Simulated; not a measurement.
## Energy of TiRu along an even scaling of the cell

System: TiRu (Pm-3m, 2 atoms in the cell).
Method: Kohn-Sham DFT of a periodic cell, PBE, built-in PAW, no spin polarisation.

The 6 runs differ only in the geometry, by an even scaling of the cell at fixed fractional positions. The structure derives from an entry of the Crystallography Open Database.

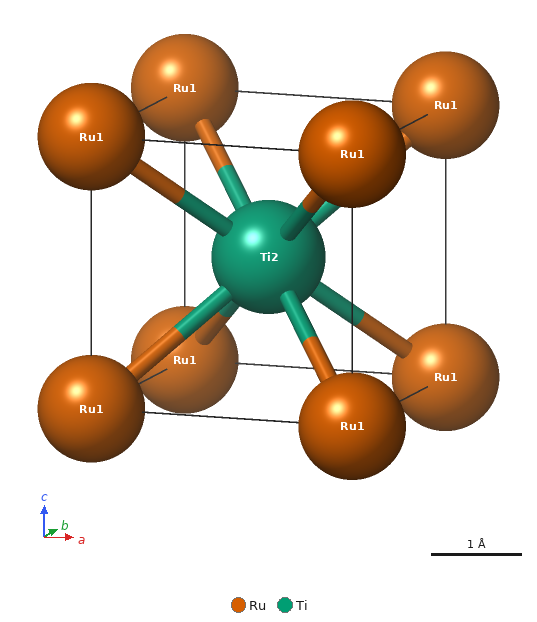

Figure 1. The structure of run 4 (ball-and-stick view of the cell of the calculation, seen slightly off an axis; atoms are numbered from 1 in the order of the input).

**Input of run 4**
```yaml
crystal:
  lattice:
    - [3.0873118502, 0.0, 0.0]
    - [0.0, 3.0873118502, 0.0]
    - [0.0, 0.0, 3.0873118502]
  atoms:
    - { symbol: Ru, position: [0.0, 0.0, 0.0] }
    - { symbol: Ti, position: [0.5, 0.5, 0.5] }
hamiltonian:
  xc: pbe
  pseudopotentials: { kind: paw }
kpoints:
  mp_grid: { grid: [9, 9, 9] }
scf:
  occupations: { method: fermi_dirac, width: 0.05 }
output:
  forces: true
  stress: true
  eigenvalues: true
```

Command:
```bash
dft run input.yaml --threads 2 --pin off --max-ram 5120MiB --backend cpu --events-out ev --progress --plain --runs-dir out
```

Run 2 differs from it as follows:
```diff
-    - [3.0873118502, 0.0, 0.0]
-    - [0.0, 3.0873118502, 0.0]
-    - [0.0, 0.0, 3.0873118502]
+    - [3.0464154872, 0.0, 0.0]
+    - [0.0, 3.0464154872, 0.0]
+    - [0.0, 0.0, 3.0464154872]
```

**Results, with one run withheld**

| run | volume per atom (Å³) | free energy per atom, from the lowest run given (meV) | pressure (GPa) |
| --- | --- | --- | --- |
| 1 | 13.848 | 31.16 | 13.44 |
| 2 | 14.136 | ? | ? |
| 3 | 14.425 | 1.81 | 3.22 |
| 4 | 14.713 | 0.00 | −1.14 |
| 5 | 15.002 | 5.65 | −5.06 |
| 6 | 15.290 | 17.99 | −8.58 |

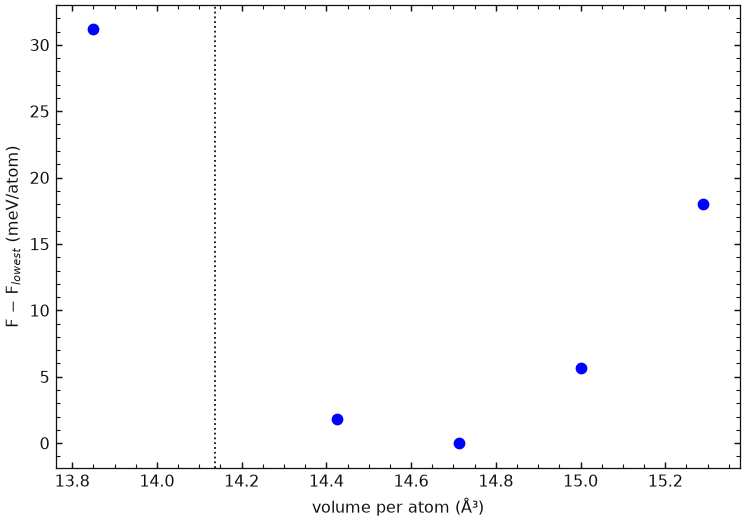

Figure 2. Free energy per atom of the runs given; the dotted line marks run 2.

Estimate the energy of run 2 from the others.

A cubic polynomial in V^(−2/3) (the Birch–Murnaghan form), fitted to the 5 runs given, misses them by under 0.01 meV per atom. With x = V^(−2/3) − 0.16709 Å⁻², it reads F = −0.27467 − 71.172 x + 7.9389e+05 x² + 6.7307e+05 x³ (meV per atom). At run 2 it gives 11.92 meV per atom, and the run itself gives 11.88. The slope of the fit gives a pressure −dF/dV of 8.07 GPa there, and the run prints 8.06 GPa. The fit has its minimum at 14.635 Å³ per atom, where V d²F/dV² gives 216 GPa: the bulk modulus at this level, since symmetry fixes the shape and the positions.

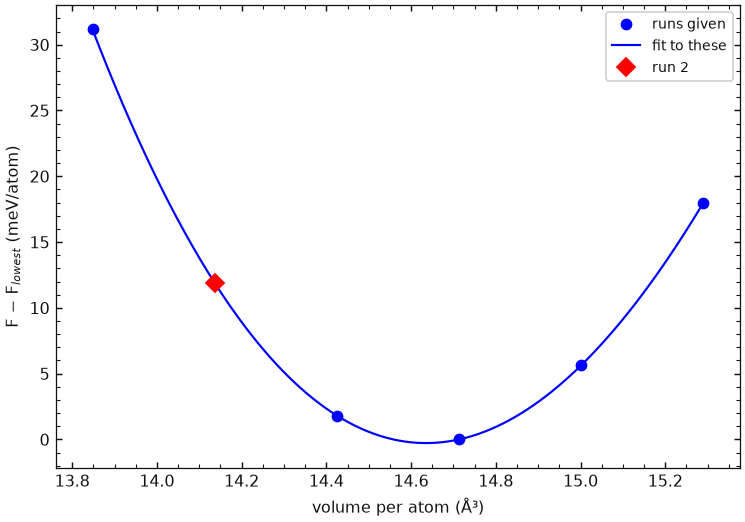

Figure 3. The fit and the withheld run.

**Output, shortened to warnings, some set-up lines, iterations and results (run 2)**
```
Basis set: ecut = 420 eV, 515 PW (Γ), exchange–correlation on 48×48×48 points (8 copies of the dense FFT grid, shifted against one another)
Symmetry: 48 space group operations
k-points: 35 of 729
Initial density: superposition of atomic densities (neutral atoms: chi_scale 0, normalization atom), corrected by the library's trained network
[...]
SCF iter   1: F=—  HF=-8379.831899 eV  |F-HF|=—  |Δ(HF+E_count)|=         —  Δρ=2.25e-3  dr2=1.90e-3  ethr=1.77e-3  ⟨swp⟩=4.7  Hψ=2537  notcnv=0
SCF iter   2: F=—  HF=-8379.832034 eV  |F-HF|=—  |Δ(HF+E_count)|=   1.35e-4  Δρ=8.53e-4  dr2=1.80e-4  ethr=6.77e-6  ⟨swp⟩=2.1  Hψ=1381  notcnv=0
SCF iter   3: F=—  HF=-8379.832041 eV  |F-HF|=—  |Δ(HF+E_count)|=   7.59e-6  Δρ=2.92e-4  dr2=2.40e-5  ethr=6.44e-7  ⟨swp⟩=2.3  Hψ=871  notcnv=0
SCF iter   4: F=—  HF=-8379.832054 eV  |F-HF|=—  |Δ(HF+E_count)|=   1.26e-5  Δρ=4.41e-5  dr2=1.06e-7  ethr=8.58e-8  ⟨swp⟩=2.1  Hψ=733  notcnv=0
SCF iter   5: F=-8379.832054 eV  HF=-8379.832054 eV  |F-HF|=4.53e-9  |Δ(HF+E_count)|=   1.59e-7  Δρ=8.13e-6  dr2=8.95e-9  ethr=3.77e-10  ⟨swp⟩=2.0  Hψ=1123  notcnv=0
SCF iter   6: F=-8379.832054 eV  HF=-8379.832054 eV  |F-HF|=7.28e-12  |Δ(HF+E_count)|=  4.87e-10  Δρ=1.48e-6  dr2=8.73e-11  ethr=3.20e-11  ⟨swp⟩=2.0  Hψ=1933  notcnv=0
SCF 1 converged in 6 iterations: F = -8379.832054 eV  dr2 = 8.73e-11
SCF converged after 6 iterations
Free energy (F): -8379.832054 eV
Harris-Foulkes:  -8379.832054 eV  (|F-HF|=7.28e-12)
Internal energy: -8379.829027 eV  (E = F + TS)
E sigma→0 (E₀):  -8379.830541 eV
Entropy (-TS):   -0.003027 eV (-1.513 meV/atom)
Fermi energy:    19.722865 eV
--- Per-component energies (eV) ---
  E_band       = -197.304149
  E_kinetic    = 790.842426
  E_local      = -2042.596595  (includes V_loc(G=0)·N_el)
  E_nonlocal   = 349.647452
  E_hartree    = 730.537934
  E_xc         = -290.079785
  E_vxc        = -363.925340  (∫ρ·V_xc dr)
  E_paw        = -4508.155227  (= ΣΔE_a)
  E_vpaw       = -392.348053  (= ΣTr[D̂ρ^β])
  E_aug_tail   = -0.000042  (compensation charges beyond the density's cutoff)
  E_ewald      = -3410.025189
  E_smearing   = -0.003027  (= −TS)
  E_closure    = 0.000000  (closes the sum)
  Σ components = -8379.832054   (vs F -8379.832054, Δ=0.00e0)
--- Forces (eV/Å), atoms counted from 1 ---
  atom   1  Ru    -0.00000000     0.00000000     0.00000000
  atom   2  Ti     0.00000000     0.00000000     0.00000000
  max |Σ_I F_I| component: 1.42e-29 eV/Å
--- Stress (GPa, compression-positive) ---
        8.063367       0.000000       0.000000
        0.000000       8.063367       0.000000
        0.000000       0.000000       8.063367
  P = ⅓ Tr σ = 8.0634 GPa (80.634 kbar)
```

Time and hardware: 6 timed runs behind this (PBE single point; inputs of 2 atoms) took 0.81 to 1.1 s of wall time each (median 0.89 s), on 2 threads of Intel Xeon Platinum 8259CL (Skylake/Cascade Lake). The hosts were shared, and the program was a development build.
